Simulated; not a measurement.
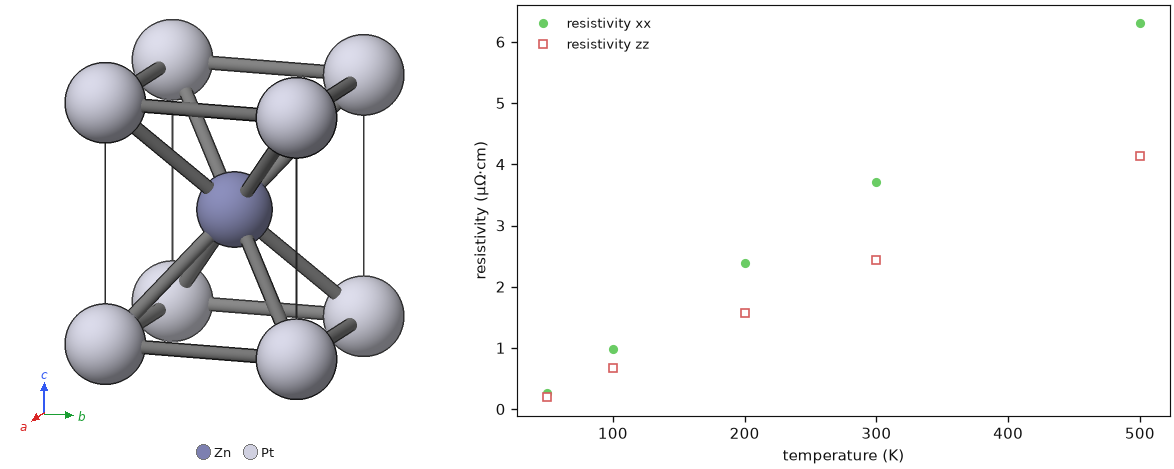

The figure shows the resistivity xx and resistivity zz against temperature for ZnPt, space group P4/mmm (No. 123). The conventional cell is drawn beside the plot.

Cell as given: a = 2.837 Å, b = 2.837 Å, c = 3.468 Å, α = 90.00°, β = 90.00°, γ = 90.00°; 2 atoms.

Method: plane-wave density functional theory, PAW datasets, Methfessel-Paxton smearing 0.2 eV: resistivity and Hall coefficient from the Boltzmann equation with scattering by harmonic phonons alone, displaced supercell. Level: PBEsol, no spin polarisation.

```csv
setting,value
PAW set,soft_2
wave cutoff,420 eV
k mesh,12×12×10
supercell,"(2, 2, 2)"
fine mesh,24×24×20
```

Q: What does the resistivity xx do across the range?

A: It rises from 0.265 μΩ·cm at temperature 50 K to 6.302 μΩ·cm at 500 K.

Q: Read off the course of the resistivity zz.

A: It rises from 0.199 μΩ·cm at temperature 50 K to 4.134 μΩ·cm at 500 K.

Limits of the calculation: no spin-orbit coupling, which matters for these elements; not converged in the fine mesh; small supercell, couplings not converged in it.

Run time: the PBEsol phonon run behind this needed 3.4 min of wall time on 8 threads of Intel Xeon at 2.5 GHz (Skylake/Cascade Lake), with a peak memory of 2.9 GiB. Launch command: `dft run input.yaml --threads 8 --pin off --max-ram 15360MiB --backend cpu --events-out ev --progress --plain --runs-dir out`. The host was shared with other jobs. The program was a development build.
